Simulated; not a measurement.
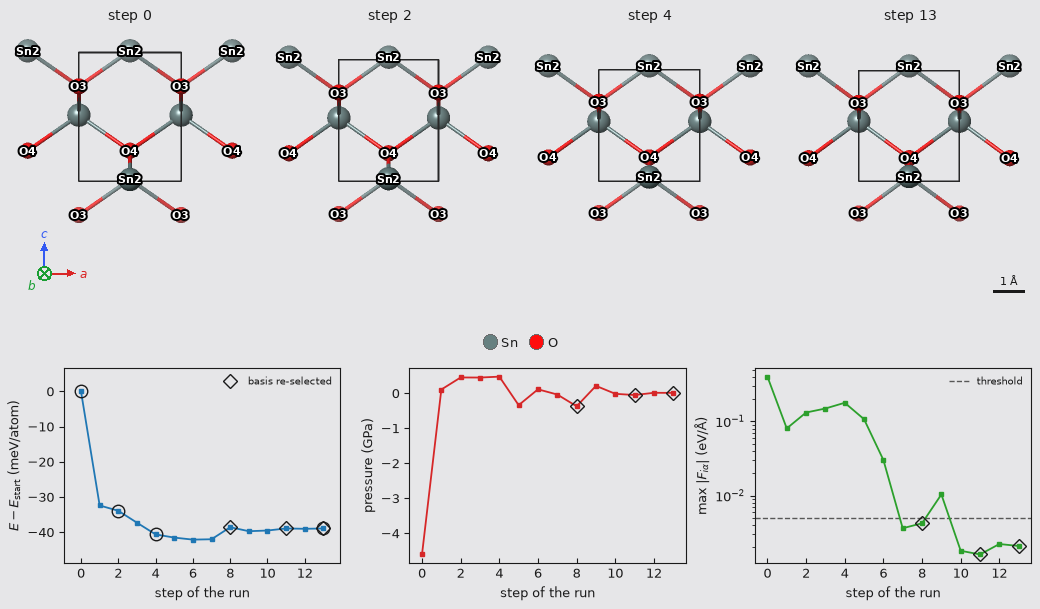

Frames of a relaxation of a crystal of SnO (set up in Pmn2_1), marked on the history of the run. A ball-and-stick model of the cell of the calculation, seen along the b axis.

Level of theory: DFT PBEsol+D3(BJ), scalar-relativistic, plane waves, PAW.

Input file:
```yaml
crystal:
  lattice:
    - [3.355005, 0.0, 0.0]
    - [0.0, 5.674104, 0.0]
    - [0.0, 0.0, 4.22197]
  atoms:
    - { symbol: Sn, position: [0.0, 0.231909, 0.513144] }
    - { symbol: Sn, position: [0.5, 0.768091, 0.013144] }
    - { symbol: O, position: [0.0, 0.89125, 0.736857] }
    - { symbol: O, position: [0.5, 0.10875, 0.236857] }
basis:
  ecutwfc: 420
kpoints:
  mp_grid: { grid: [8, 6, 6] }
hamiltonian:
  xc: pbesol
  dispersion: d3bj
scf:
  occupations: { method: gaussian, width: 0.02 }
output:
  forces: true
  stress: true
  eigenvalues: true
relax:
  adjacent_minimum: "off"
  f_tol: 0.005
  max_steps: 80
  cell: { stress_tol: 0.05 }
```

Launched with:
```bash
dft run input.yaml --threads 1 --pin off --max-ram 2560MiB --backend cpu --events-out ev --progress --plain --runs-dir out
```

Question: What happens along the run?

Answer: The energy falls by 38.9 meV per atom in 10 accepted moves (13 points after the start). Largest force component: 0.4 eV/Å at the start, 0.0021 eV/Å at the end. Pressure: −4.60 GPa at the start and 0.01 GPa at the end. At 3 points the geometry stayed and the basis and grid were re-selected for the new cell (energy shift of 3.4 meV per atom at most each time). The largest moves relative to the cell, 0.13 Å, are those of O3 and O4. O4 goes along [0 1 −2]. By element the largest moves are O 0.13 Å, Sn 0.12 Å. Cell: a 3.355 → 3.300 Å (−1.6 %), b 5.674 → 5.598 Å (−1.3 %), c 4.222 → 3.630 Å (−14.0 %). Volume −16.6 %. Near-neighbour distances that change, for instance: Sn1–O3 2.151 → 2.135 Å, Sn1–O4 2.159 → 2.154 Å. Bond angles that change, for instance: O3–Sn1–O4 86.9° → 82.0°, Sn1–O4–Sn2 121.9° → 117.2°. The space group stays Pmn2_1 (No. 31). Energy changes below include the shifts from bases selected anew. From step 0 to 2: Sn atoms move most (0.07 Å), volume −11.7 %, energy −33.9 meV per atom. From step 2 to 4: O atoms move most (0.08 Å), volume −4.2 %, energy −6.7 meV per atom. From step 4 to 13: Sn atoms move most (0.02 Å), volume −1.4 %, energy +1.7 meV per atom.

```csv
step,"E − E(0), meV/atom","largest force component, eV/Å","pressure, GPa","volume, Å³/atom",note
0,0.00,0.4011,-4.60,20.093,
1,-32.38,0.0804,0.11,17.702,
2,-33.89,0.1317,0.45,17.744,
3,-37.28,0.1492,0.45,17.521,
4,-40.61,0.1782,0.48,17.000,
5,-41.51,0.1070,-0.34,17.040,
6,-42.09,0.0302,0.11,16.952,
7,-41.99,0.0036,-0.04,17.003,
8,-38.56,0.0042,-0.37,17.003,"same geometry, new basis"
9,-39.70,0.0104,0.21,16.702,
10,-39.51,0.0018,-0.01,16.792,
11,-38.91,0.0016,-0.05,16.792,"same geometry, new basis"
12,-39.02,0.0022,0.01,16.761,
13,-38.92,0.0021,0.01,16.761,"same geometry, new basis"
```

The PBEsol+D3(BJ) cell relaxation behind this (4 atoms in its input) needed 3.9 min of wall time on one thread of Arm Neoverse V1, with a peak memory of 0.46 GiB. The host was shared with other jobs. The program was a development build.
